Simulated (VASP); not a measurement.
The cell of CsH in space group Fm-3m. The cell is taken from an entry of the Crystallography Open Database, as set up for an electronic-structure calculation.

```
Cs H
1.0
     6.37600    0.00000    0.00000
     0.00000    6.37600    0.00000
     0.00000    0.00000    6.37600
Cs H
4 4
Direct
  0.00000 0.00000 0.00000
  0.00000 0.50000 0.50000
  0.50000 0.00000 0.50000
  0.50000 0.50000 0.00000
  0.50000 0.00000 0.00000
  0.50000 0.50000 0.50000
  0.00000 0.00000 0.50000
  0.00000 0.50000 0.00000
```

Question: Take as void every point where the procrystal density (the sum of the densities of spherically averaged neutral Hartree-Fock atoms) is below 0.005 e/bohr³. From Rb on the atoms have core potentials, so only their outer electrons count. What do the voids look like?

Answer: The voids take about 35 % of the cell (92 Å³ of 259.2 Å³) and are bounded by about 220 Å² of surface per cell. Where they connect, they form a three-dimensional network.

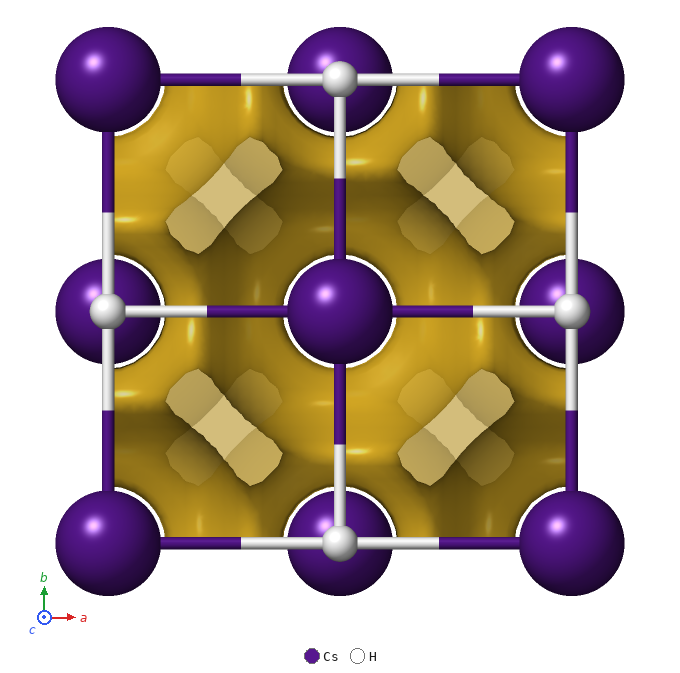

The voids drawn in 1×1×1 cells, view along the c axis. Pale faces close the region where the drawn box cuts it.

Timing: the PBE single point behind this (2 atoms in its input) took 45 s of wall time on one MPI rank of AMD EPYC 7R43 (Zen 3). Command: `mpirun -np 1 vasp_std > vasp.out`. The host was shared with other jobs.
